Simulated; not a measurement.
**Ir: a failed or faulty run and its cure**

System: Ir (P6/mmm, 3 atoms in the cell).
Method of run A: DFT, PBE, plane waves, PAW.

The structure was made by swapping elements on the sites of another compound; it need not be a known phase. Text and figures count atoms from 1; the logs count them from 0 in places.

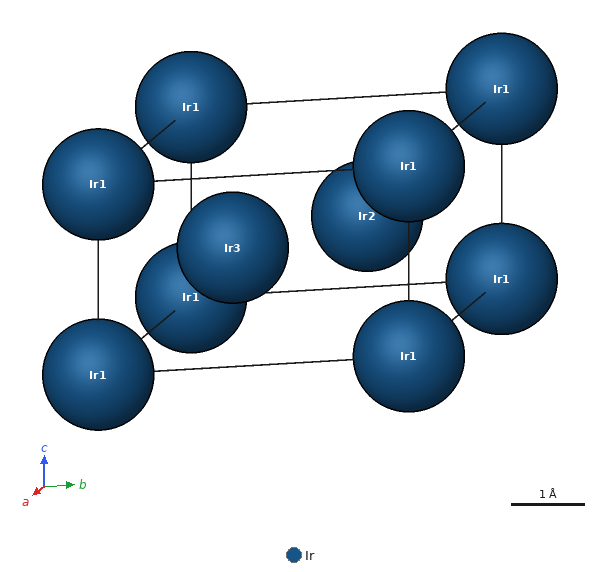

Fig. 1: The structure as given in the input (spheres-only view of the cell of the calculation, seen slightly off an axis; atoms are numbered from 1 in the order of the input).

### Input file, run A
```yaml
crystal:
  lattice:
    - [4.3796845605, 0.0, 0.0]
    - [-2.1898422803, 3.79291809, 0.0]
    - [0.0, 0.0, 2.699890672]
  atoms:
    - { symbol: ir, position: [0.0, 0.0, 0.0] }
    - { symbol: Ir, position: [0.3333333333, 0.6666666667, 0.5] }
    - { symbol: Ir, position: [0.6666666667, 0.3333333333, 0.5] }
basis:
  ecutwfc: 420
kpoints:
  mp_grid: { grid: [12, 12, 16] }
hamiltonian:
  xc: pbe
scf:
  occupations: { method: gaussian, width: 0.1 }
  max_iter: 75
output:
  forces: true
  eigenvalues: true
  stress: true
relax:
  adjacent_minimum: "off"
  f_tol: 0.01
  max_steps: 60
  cell: { stress_tol: 0.1 }
```

Command:
```bash
dft run input.yaml --threads 1 --pin off --max-ram 2560MiB --backend cpu --events-out ev --progress --plain --runs-dir out
```

Hardware: 1 thread of Intel Xeon @ 2.90GHz (Ice Lake), 32 GiB of memory available, shared host.

### Output (run A)
```
Error: YAML parse error: error: line 7 column 17: `ir` is not an element symbol (H … Og, case-exact)
 --> <input>:7:17
  |
5 |     - [0.0, 0.0, 2.699890672]
6 |   atoms:
7 |     - { symbol: ir, position: [0.0, 0.0, 0.0] }
  |                 ^ `ir` is not an element symbol (H … Og, case-exact)
8 |     - { symbol: Ir, position: [0.3333333333, 0.6666666667, 0.5] }
9 |     - { symbol: Ir, position: [0.6666666667, 0.3333333333, 0.5] }
  |
```

Q: What should be changed in this input?

A: The input was spoiled on purpose: an unknown element (`crystal.atoms[0].symbol`). The program refused the input: “YAML parse error: error: line 7 column 17: `ir` is not an element symbol (H … Og, case-exact) --> <input>:7:17 | 5 | - [0.0, 0.0, 2.699890672] 6 | atoms: 7 | - { symbol: ir, position: [0.0, 0.0, 0.0] } | ^ `ir` is not an element symbol (H … Og, case-exact) 8 | - { symbol: Ir, position: [0.3333333333, 0.6666666667, …”

A run of the same system that converges differs from this input as follows (lines with − go, lines with + come):
```diff
-    - { symbol: ir, position: [0.0, 0.0, 0.0] }
+    - { symbol: Ir, position: [0.0, 0.0, 0.0] }
-  max_iter: 75
```

### Output, shortened to warnings, some set-up lines, iterations and results (run B)
```
Basis set: ecut = 420 eV, 903 PW (Γ), exchange–correlation on 60×60×40 points (8 copies of the dense FFT grid, shifted against one another)
Symmetry: 24 space group operations
k-points: 171 of 2304
Initial density: superposition of atomic densities (neutral atoms: chi_scale 0, normalization atom), corrected by the library's trained network
[...]
SCF iter   1: F=—  HF=-35804.934912 eV  |F-HF|=—  |Δ(HF+E_count)|=         —  Δρ=1.09e-2  dr2=6.32e-2  ethr=1.77e-3  ⟨swp⟩=5.0  Hψ=17839  notcnv=0
SCF iter   2: F=—  HF=-35804.938146 eV  |F-HF|=—  |Δ(HF+E_count)|=   3.23e-3  Δρ=7.51e-3  dr2=4.14e-2  ethr=1.24e-4  ⟨swp⟩=1.0  Hψ=6669  notcnv=0
SCF iter   3: F=—  HF=-35804.936754 eV  |F-HF|=—  |Δ(HF+E_count)|=   1.39e-3  Δρ=1.22e-3  dr2=5.66e-4  ethr=8.12e-5  ⟨swp⟩=1.0  Hψ=5204  notcnv=0
SCF iter   4: F=—  HF=-35804.936765 eV  |F-HF|=—  |Δ(HF+E_count)|=   1.06e-5  Δρ=5.27e-4  dr2=8.68e-5  ethr=1.11e-6  ⟨swp⟩=2.1  Hψ=7759  notcnv=0
SCF iter   5: F=—  HF=-35804.936743 eV  |F-HF|=—  |Δ(HF+E_count)|=   2.14e-5  Δρ=6.91e-5  dr2=7.48e-7  ethr=1.70e-7  ⟨swp⟩=2.5  Hψ=8604  notcnv=0
[... 23 lines ...]
SCF iter   5: F=-35804.936785 eV  HF=-35804.936785 eV  |F-HF|=0.00e0  |Δ(HF+E_count)|=  1.46e-11  Δρ=3.59e-8  dr2=1.25e-13  ethr=1.00e-12  ⟨swp⟩=1.0  Hψ=5301  notcnv=0
SCF iter   6: F=-35804.936785 eV  HF=-35804.936785 eV  |F-HF|=7.28e-12  |Δ(HF+E_count)|=    0.00e0  Δρ=8.36e-9  dr2=1.37e-14  ethr=1.00e-12  ⟨swp⟩=1.0  Hψ=5301  notcnv=0
SCF iter   7: F=-35804.936785 eV  HF=-35804.936785 eV  |F-HF|=0.00e0  |Δ(HF+E_count)|=    0.00e0  Δρ=2.03e-9  dr2=1.01e-15  ethr=1.00e-12  ⟨swp⟩=1.0  Hψ=11286  notcnv=0
SCF 4 converged in 7 iterations: F = -35804.936785 eV  dr2 = 1.01e-15
relax step   4: F+E_penalty+E_count = -35804.93678472 eV  Δ(F+E_penalty+E_count) = -6.884e-6 eV  max|allowed force component| = 5.705e-17 eV/Å  Δτ_max = 0.0000 Å  P = +0.013 …
basis re-selected at this cell: Δ(F+E_penalty+E_count) = -6.884e-6 eV, ΔP = -0.000 GPa vs the last step (what re-selecting the basis moved, of the pressure what is left beyond the Pulay correction that the steps carried, after the strain that the cell walked since its last selection, with what the …
SCF converged after 7 iterations
Free energy (F): -35804.936785 eV
Harris-Foulkes:  -35804.936785 eV  (|F-HF|=0.00e0)
Internal energy: -35804.910660 eV  (E = F + TS)
E sigma→0 (E₀):  -35804.923722 eV
Entropy (-TS):   -0.026125 eV (-8.708 meV/atom)
Fermi energy:    24.076384 eV
--- Per-component energies (eV) ---
  E_band       = -322.247337
  E_kinetic    = 1866.517795
  E_local      = -3410.384444  (includes V_loc(G=0)·N_el)
  E_nonlocal   = 218.731076
  E_hartree    = 1298.502193
  E_xc         = -802.448450
  E_vxc        = -898.306083  (∫ρ·V_xc dr)
  E_paw        = -27670.348450  (= ΣΔE_a)
  E_vpaw       = -695.810269  (= ΣTr[D̂ρ^β])
  E_aug_tail   = 0.000202  (compensation charges beyond the density's cutoff)
  E_ewald      = -7305.480580
  E_smearing   = -0.026125  (= −TS)
  E_closure    = 0.000000  (closes the sum)
  Σ components = -35804.936785   (vs F -35804.936785, Δ=0.00e0)
--- Forces (eV/Å), atoms counted from 1 ---
  atom   1  Ir     0.00000000     0.00000000     0.00000000
  atom   2  Ir     0.00000000     0.00000000    -0.00000000
  atom   3  Ir    -0.00000000    -0.00000000     0.00000000
  max |Σ_I F_I| component: 2.31e-17 eV/Å
--- Stress (GPa, compression-positive) ---
        0.010115      -0.000000       0.000000
       -0.000000       0.010115       0.000000
        0.000000       0.000000       0.018193
  P = ⅓ Tr σ = 0.0128 GPa (0.128 kbar)
--- Relaxed structure (3 steps of the walk, 3 accepted, 1 SCFs on fresh bases) ---
  F+E_penalty+E_count = -35804.93678472 eV   max|allowed force component| = 5.705e-17 eV/Å   (the final SCF, on the basis selected at the relaxed cell)
  cell:  # Å, volume = 44.8576 Å³
    - [4.381340822380557, 2.8878392542938255e-11, -1.6812980510645282e-20]
    - [-2.190670411215288, 3.794352454804927, 8.406490255417379e-21]
    - [-1.0364492835474974e-20, -8.781130326826205e-34, 2.6983095261618164]
  atoms:
    - { symbol: Ir, position: [1.5463454572418722e-35, -5.641888671778836e-36, -1.8111358157653425e-71] }
[...]
```

### The two runs side by side

| quantity | run A | run B |
| --- | --- | --- |
| outcome | refused | converged |
| free energy per atom (eV) | – | −11934.9789 |
| gap on the mesh (eV) | – | 0.00 |
| pressure (GPa) | – | 0.01 |
| volume per atom (Å³) | – | 14.95 |
| largest force (eV/Å) | – | 0.000 |
| SCF iterations | – | 25 |
| irreducible k-points | – | 171 |

Notes on run B: Spin–orbit coupling is left out, which matters for Ir.
